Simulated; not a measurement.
# ScHO2: what the fields show

The calculation's input:

```
crystal:
  lattice:
    - [3.2335320624, 0.0, 0.0]
    - [-1.6167660312, 2.80032091, 0.0]
    - [0.0, 0.0, 9.062126]
  atoms:
    - { symbol: Sc, position: [0.0, 0.0, 0.5] }
    - { symbol: Sc, position: [0.0, 0.0, 0.0] }
    - { symbol: H, position: [0.66666667, 0.33333333, 0.75] }
    - { symbol: H, position: [0.33333333, 0.66666667, 0.25] }
    - { symbol: O, position: [0.66666667, 0.33333333, 0.615588] }
    - { symbol: O, position: [0.66666667, 0.33333333, 0.884412] }
    - { symbol: O, position: [0.33333333, 0.66666667, 0.115588] }
    - { symbol: O, position: [0.33333333, 0.66666667, 0.384412] }
basis:
  ecutwfc: 420
kpoints:
  mp_grid: { grid: [12, 12, 4] }
hamiltonian:
  xc: pbesol
scf:
  occupations: { method: gaussian, width: 0.02 }
output:
  forces: true
  stress: true
  eigenvalues: true
  write_density: true
  write_potential: true
  elf: true
  volumetric_format: npy
relax:
  adjacent_minimum: "off"
  f_tol: 0.005
  max_steps: 80
  cell: { stress_tol: 0.05 }
```

Command:

```sh
dft run input.yaml --threads 2 --pin off --max-ram 5120MiB --backend cpu --events-out ev --progress --plain --runs-dir out
```

Below, planes, directions and counts refer to the conventional cell (a = 3.19 Å, b = 3.19 Å, c = 8.98 Å, α = 90.00°, β = 90.00°, γ = 120.00°).

The fields are those of the relaxed geometry.

Space group P6₃/mmc; a cell that goes back to a database of computed crystals (as listed there, or changed since), not necessarily the ambient phase.

Computed with DFT PBEsol, scalar-relativistic, plane waves, PAW.

In a PAW calculation such maps are meaningful between the atoms, not at the nuclei.

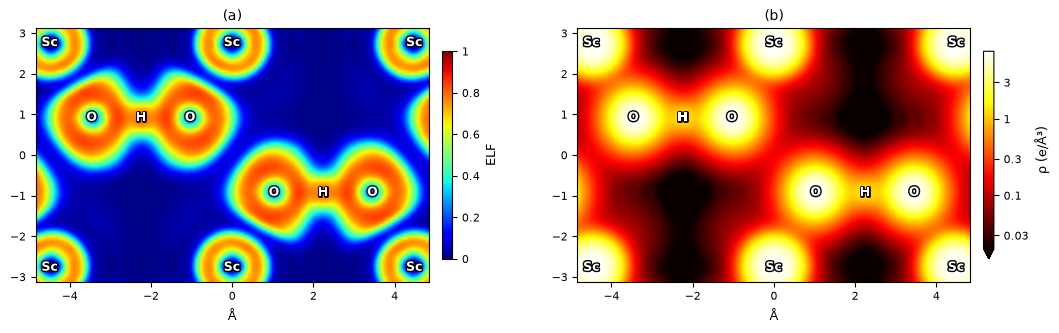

Figure 1. (a) electron localisation function; (b) valence electron density on the (110) plane of the conventional cell.

**Read the bonding off the picture.**

The section cuts through Sc, H and O sites. O–H (1.21 Å): ρ is about 2.2 e/Å³ halfway; the ELF peaks at about 0.85 between the atoms. Sc–O (2.11 Å): ρ at the midpoint is about 0.5 e/Å³; the ELF peaks at about 0.85 in the valence shell of O, 0.6 Å from its nucleus, and is about 0.15 at the midpoint; no localised pair shows between them. Between the atoms the lowest density in this plane is 0.01 e/Å³. The features right at Sc lie inside the PAW spheres, where the map follows smoothed inner orbitals and isn't to be read closely.

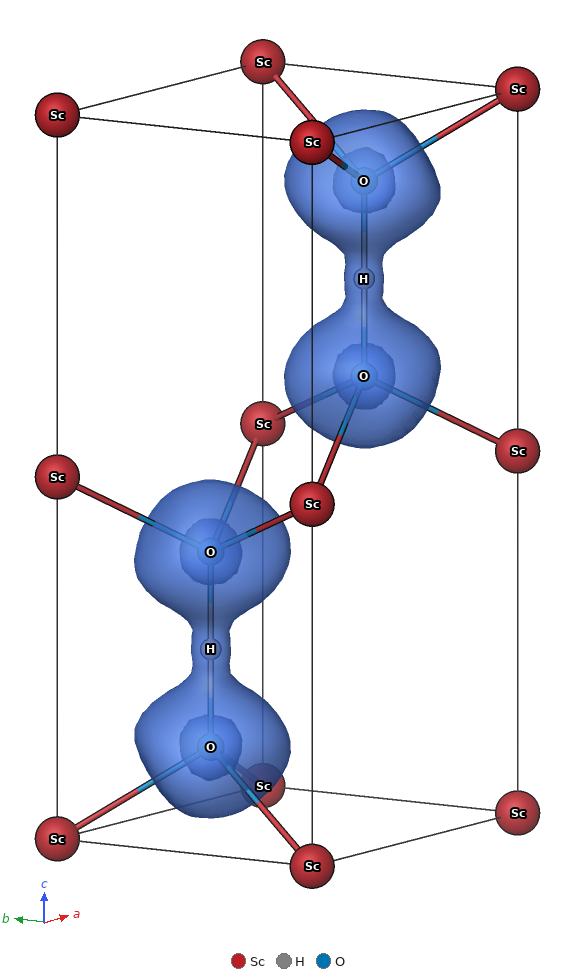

Figure 2. Isosurface of the ELF at 0.7 (blue), seen at an oblique angle. Core shells and regions of very low density are left out. Sticks mark near contacts.

**Identify the bonds, lone pairs and shells in this picture.**

The ELF exceeds this value in two joined regions spread over several atoms (H, O), in which their bonds and any lone pairs are merged, counted in one cell of 8 atoms. Regions shared between cells count once.

**Does the calculation make it a metal, or give it a gap?**

It is gapped, with a Kohn–Sham gap of 3.7 eV on the k-point mesh (the band edges may lie off the mesh, which would make the gap smaller).

Time and hardware: the PBEsol cell relaxation behind this (8 atoms in its input) took 27 s on 2 threads of Intel Xeon Platinum 8259CL (Skylake/Cascade Lake), with a peak memory of 0.52 GiB. The host was shared, and the program was a development build.
